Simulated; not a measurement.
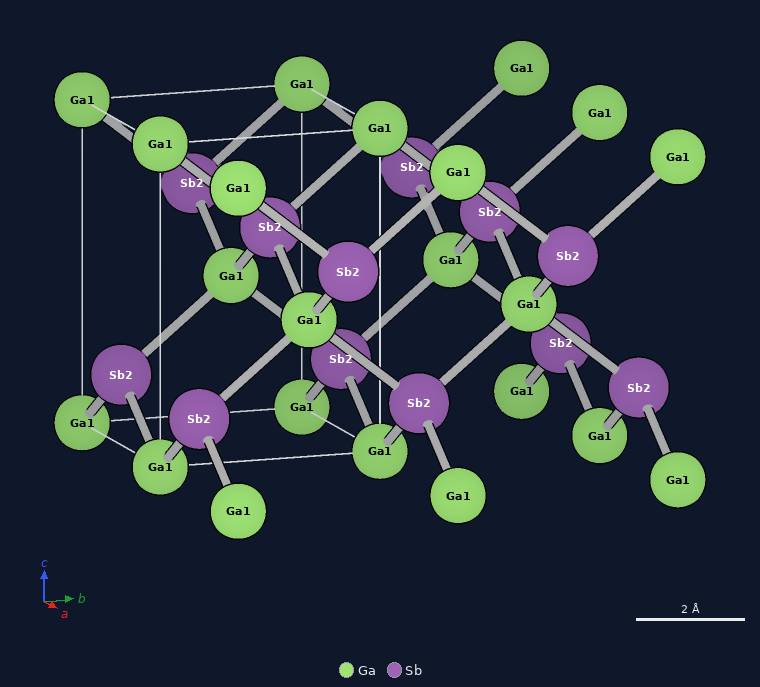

The structure (ball-and-stick view of the cell 2 times as large as that of the calculation, set on its symmetry axes, repeated 2 × 2 × 1, seen slightly off an axis; atoms are numbered from 1 in the order of the input). Near neighbours in the crystal (not all of them lie inside the picture): Ga has 4 Sb at 2.54 to 2.77 Å; Sb has 4 Ga at 2.54 to 2.77 Å.

**Two runs on GaSb**

System: GaSb (Imm2, 2 atoms in the cell).
Method of run A: DFT PBEsol, scalar-relativistic, plane waves, PAW, no spin polarisation.

The structure derives from an entry of the Crystallography Open Database. Text and figures count atoms from 1; the logs count them from 0 in places.

The input, run A:
```yaml
crystal:
  lattice:
    - [0.0, 3.059, 3.059]
    - [3.059, 0.0, 3.059]
    - [3.059, 3.059, 0.0]
  atoms:
    - { symbol: Ga, position: [0.0, 0.0, 0.0] }
    - { symbol: Sb, position: [0.7173095783, 0.7826904217, 0.7173095783] }
basis:
  ecutwfc: 420
kpoints:
  mp_grid: { grid: [14, 14, 14] }
hamiltonian:
  xc: pbesol
scf:
  occupations: { method: gaussian, width: 0.15 }
output:
  forces: true
  stress: true
  eigenvalues: true
```

Command:
```bash
dft run input.yaml --threads 1 --pin off --max-ram 2560MiB --backend cpu --events-out ev --progress --plain --runs-dir out
```

Hardware: 1 thread of Intel Xeon (Granite Rapids), 192 GiB of memory available, shared host.

Output, shortened to warnings, some set-up lines, iterations and results (run A):
```
Basis set: ecut = 420 eV, 1139 PW (Γ), exchange–correlation on 60×60×60 points (8 copies of the dense FFT grid, shifted against one another)
Symmetry: 4 space group operations
k-points: 428 of 2744 (time reversal used)
Initial density: superposition of atomic densities (neutral atoms: chi_scale 0, normalization atom), corrected by the library's trained network
[...]
SCF iter   1: F=—  HF=-10151.384444 eV  |F-HF|=—  |Δ(HF+E_count)|=         —  Δρ=2.66e-3  dr2=4.79e-3  ethr=1.77e-3  ⟨swp⟩=5.2  Hψ=37546  notcnv=0
SCF iter   2: F=—  HF=-10151.381888 eV  |F-HF|=—  |Δ(HF+E_count)|=   2.56e-3  Δρ=1.73e-3  dr2=2.49e-3  ethr=1.71e-5  ⟨swp⟩=2.0  Hψ=13488  notcnv=0
SCF iter   3: F=—  HF=-10151.381555 eV  |F-HF|=—  |Δ(HF+E_count)|=   3.33e-4  Δρ=6.07e-4  dr2=2.63e-4  ethr=8.91e-6  ⟨swp⟩=2.2  Hψ=13693  notcnv=0
SCF iter   4: F=—  HF=-10151.381605 eV  |F-HF|=—  |Δ(HF+E_count)|=   5.04e-5  Δρ=2.73e-4  dr2=1.08e-4  ethr=9.38e-7  ⟨swp⟩=2.0  Hψ=13197  notcnv=0
SCF iter   5: F=—  HF=-10151.381643 eV  |F-HF|=—  |Δ(HF+E_count)|=   3.78e-5  Δρ=1.94e-4  dr2=1.30e-5  ethr=3.86e-7  ⟨swp⟩=2.0  Hψ=12808  notcnv=0
SCF iter   6: F=—  HF=-10151.381647 eV  |F-HF|=—  |Δ(HF+E_count)|=   4.26e-6  Δρ=9.36e-5  dr2=3.27e-6  ethr=4.63e-8  ⟨swp⟩=2.0  Hψ=12707  notcnv=0
SCF iter   7: F=—  HF=-10151.381645 eV  |F-HF|=—  |Δ(HF+E_count)|=   2.05e-6  Δρ=2.98e-5  dr2=3.06e-7  ethr=1.17e-8  ⟨swp⟩=2.0  Hψ=11556  notcnv=0
SCF iter   8: F=-10151.381646 eV  HF=-10151.381646 eV  |F-HF|=1.82e-8  |Δ(HF+E_count)|=   3.40e-7  Δρ=5.39e-6  dr2=2.27e-8  ethr=3.57e-10  ⟨swp⟩=6.0  Hψ=37010  notcnv=0
SCF 1 converged in 8 iterations: F = -10151.381646 eV  dr2 = 2.27e-8
SCF converged after 8 iterations
Free energy (F): -10151.381646 eV
Harris-Foulkes:  -10151.381646 eV  (|F-HF|=1.82e-8)
Internal energy: -10151.380938 eV  (E = F + TS)
E sigma→0 (E₀):  -10151.381292 eV
Entropy (-TS):   -0.000707 eV (-0.354 meV/atom)
Fermi energy:    7.838890 eV
--- Per-component energies (eV) ---
  E_band       = -265.434973
  E_kinetic    = 323.725117
  E_local      = -3923.709903  (includes V_loc(G=0)·N_el)
  E_nonlocal   = 790.060183
  E_hartree    = 1802.492317
  E_xc         = -205.905864
  E_vxc        = -154.602209  (∫ρ·V_xc dr)
  E_paw        = -6449.375441  (= ΣΔE_a)
  E_vpaw       = -905.896479  (= ΣTr[D̂ρ^β])
  E_aug_tail   = -0.000104  (compensation charges beyond the density's cutoff)
  E_ewald      = -2489.862078
  E_core_change = 1.194835  (= ΣΔE_core)
  E_smearing   = -0.000707  (= −TS)
  E_closure    = 0.000000  (closes the sum)
  Σ components = -10151.381646   (vs F -10151.381646, Δ=0.00e0)
--- Forces (eV/Å), atoms counted from 1 ---
  atom   1  Ga    -0.00000000    -1.50816043     0.00000000
  atom   2  Sb     0.00000000     1.50815859     0.00000000
  max |Σ_I F_I| component: 1.84e-6 eV/Å
--- Stress (GPa, compression-positive) ---
        0.997388      -0.000000      -4.030303
        0.000000       0.001358       0.000000
       -4.030303       0.000000       0.997388
  P = ⅓ Tr σ = 0.6654 GPa (6.654 kbar)
```

Run B used a changed input.

The two runs side by side:

| quantity | run A | run B |
| --- | --- | --- |
| outcome | converged | converged |
| free energy per atom (eV) | −5075.6908 | −5075.6704 |
| energy per atom, smearing taken to zero (eV) | −5075.6906 | −5075.6702 |
| gap on the mesh (eV) | 0.00 | 0.00 |
| pressure (GPa) | 0.67 | 0.88 |
| largest force (eV/Å) | 1.508 | 1.782 |
| SCF iterations | 8 | 8 |
| irreducible k-points | 428 | 1376 |
| plane waves at Γ | 1139 | 1139 |
| wall time (shared host) | 18 s | 60 s |

What was changed in the input?

The change (lines with − go, lines with + come):
```diff
-    - { symbol: Sb, position: [0.7173095783, 0.7826904217, 0.7173095783] }
+    - { symbol: Sb, position: [0.7009643674, 0.7663452109, 0.7336547891] }
```

With the same functional and potentials, run B lies 20.4 meV per atom higher. The pressure goes from 0.67 to 0.88 GPa. The largest force goes from 1.508 to 1.782 eV/Å. The number of SCF iterations is the same. The irreducible k-points go from 428 to 1376. On the same kind of shared host run B took about 3.4 times as long.

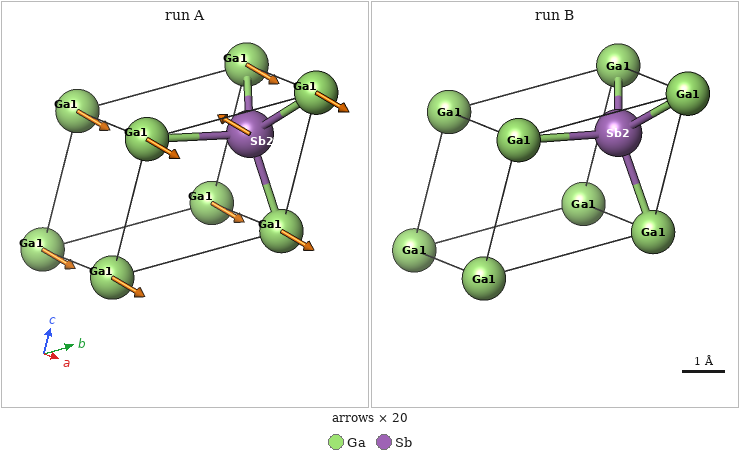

The two input geometries at one scale (ball-and-stick view of the cell of the calculation, seen slightly off an axis). The orange arrows on the first give the shifts of the atoms relative to the cell, magnified 20 times. The largest moves, 0.050 Å, are those of Ga1 and Sb2. Largest moves by element: Ga 0.050 Å, Sb 0.050 Å. The cell doesn't change. Among the contacts that change: Ga1–Sb2 2.539 → 2.600 Å.

Output, shortened to warnings, some set-up lines, iterations and results (run B):
```
Basis set: ecut = 420 eV, 1139 PW (Γ), exchange–correlation on 60×60×60 points (8 copies of the dense FFT grid, shifted against one another)
Symmetry: 1 space group operations
k-points: 1376 of 2744 (time reversal used)
Initial density: superposition of atomic densities (neutral atoms: chi_scale 0, normalization atom), corrected by the library's trained network
[...]
SCF iter   1: F=—  HF=-10151.343604 eV  |F-HF|=—  |Δ(HF+E_count)|=         —  Δρ=2.65e-3  dr2=4.65e-3  ethr=1.77e-3  ⟨swp⟩=5.2  Hψ=120785  notcnv=0
SCF iter   2: F=—  HF=-10151.341034 eV  |F-HF|=—  |Δ(HF+E_count)|=   2.57e-3  Δρ=1.71e-3  dr2=2.41e-3  ethr=1.66e-5  ⟨swp⟩=2.0  Hψ=43371  notcnv=0
SCF iter   3: F=—  HF=-10151.340707 eV  |F-HF|=—  |Δ(HF+E_count)|=   3.27e-4  Δρ=5.76e-4  dr2=2.57e-4  ethr=8.60e-6  ⟨swp⟩=2.3  Hψ=44014  notcnv=0
SCF iter   4: F=—  HF=-10151.340753 eV  |F-HF|=—  |Δ(HF+E_count)|=   4.55e-5  Δρ=2.64e-4  dr2=1.02e-4  ethr=9.19e-7  ⟨swp⟩=2.0  Hψ=41613  notcnv=0
SCF iter   5: F=—  HF=-10151.340790 eV  |F-HF|=—  |Δ(HF+E_count)|=   3.73e-5  Δρ=1.46e-4  dr2=9.34e-6  ethr=3.66e-7  ⟨swp⟩=3.0  Hψ=44208  notcnv=0
SCF iter   6: F=—  HF=-10151.340798 eV  |F-HF|=—  |Δ(HF+E_count)|=   7.61e-6  Δρ=7.06e-5  dr2=1.37e-6  ethr=3.34e-8  ⟨swp⟩=2.0  Hψ=44055  notcnv=0
SCF iter   7: F=—  HF=-10151.340797 eV  |F-HF|=—  |Δ(HF+E_count)|=   8.02e-7  Δρ=1.79e-5  dr2=1.49e-7  ethr=4.88e-9  ⟨swp⟩=2.0  Hψ=36021  notcnv=0
SCF iter   8: F=-10151.340797 eV  HF=-10151.340797 eV  |F-HF|=1.89e-8  |Δ(HF+E_count)|=   2.88e-7  Δρ=4.70e-6  dr2=1.96e-8  ethr=3.57e-10  ⟨swp⟩=5.4  Hψ=106544  notcnv=0
SCF 1 converged in 8 iterations: F = -10151.340797 eV  dr2 = 1.96e-8
SCF converged after 8 iterations
Free energy (F): -10151.340797 eV
Harris-Foulkes:  -10151.340797 eV  (|F-HF|=1.89e-8)
Internal energy: -10151.339982 eV  (E = F + TS)
E sigma→0 (E₀):  -10151.340390 eV
Entropy (-TS):   -0.000815 eV (-0.407 meV/atom)
Fermi energy:    7.877496 eV
--- Per-component energies (eV) ---
  E_band       = -265.654810
  E_kinetic    = 323.773989
  E_local      = -3925.556644  (includes V_loc(G=0)·N_el)
  E_nonlocal   = 790.044029
  E_hartree    = 1803.264180
  E_xc         = -205.931629
  E_vxc        = -154.632355  (∫ρ·V_xc dr)
  E_paw        = -6449.329237  (= ΣΔE_a)
  E_vpaw       = -905.814349  (= ΣTr[D̂ρ^β])
  E_aug_tail   = -0.000103  (compensation charges beyond the density's cutoff)
  E_ewald      = -2488.799402
  E_core_change = 1.194835  (= ΣΔE_core)
  E_smearing   = -0.000815  (= −TS)
  E_closure    = -0.000000  (closes the sum)
  Σ components = -10151.340797   (vs F -10151.340797, Δ=0.00e0)
--- Forces (eV/Å), atoms counted from 1 ---
  atom   1  Ga     0.41541333    -1.52993593    -0.81450736
  atom   2  Sb    -0.41541478     1.52993405     0.81450575
  max |Σ_I F_I| component: 1.89e-6 eV/Å
--- Stress (GPa, compression-positive) ---
        1.328419      -2.109701      -4.096219
       -2.109701       0.283631       0.960090
       -4.096219       0.960090       1.037954
  P = ⅓ Tr σ = 0.8833 GPa (8.833 kbar)
```
